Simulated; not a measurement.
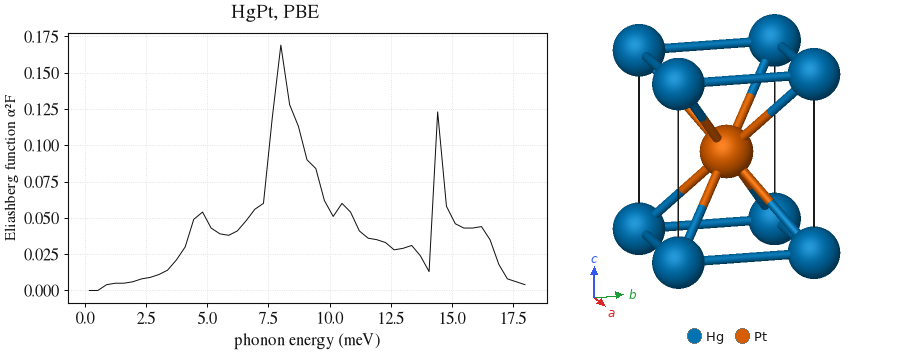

Eliashberg function α²F against phonon energy for HgPt, space group P4/mmm (No. 123). The cell is drawn beside the plot.

The strongest peak lies near 8.0 meV, with others near 4.8, 10.5 and 14.4 meV; the spectrum ends near 18.2 meV.

Method: plane-wave density functional theory, PAW datasets, Methfessel-Paxton smearing 0.2 eV: Eliashberg function alpha2F from a displaced supercell, averaged over each step of the axis. Level: PBE, no spin polarisation.

PAW set soft_2; wave cutoff 420 eV; k mesh 12×12×8; supercell (2, 2, 2); fine mesh 24×24×16.

Cell as given: a = 3.025 Å, b = 3.025 Å, c = 3.949 Å, α = 90.00°, β = 90.00°, γ = 90.00°; 2 atoms.

Note: no spin-orbit coupling, which matters for these elements; not converged in the fine mesh; small supercell, couplings not converged in it.

Timing: a run of the PBE phonon calculation behind this took 92 s of wall time on 8 threads of Arm Neoverse V2, with a peak memory of 3.8 GiB. The host was shared, so the time is rough. The program was a development build.
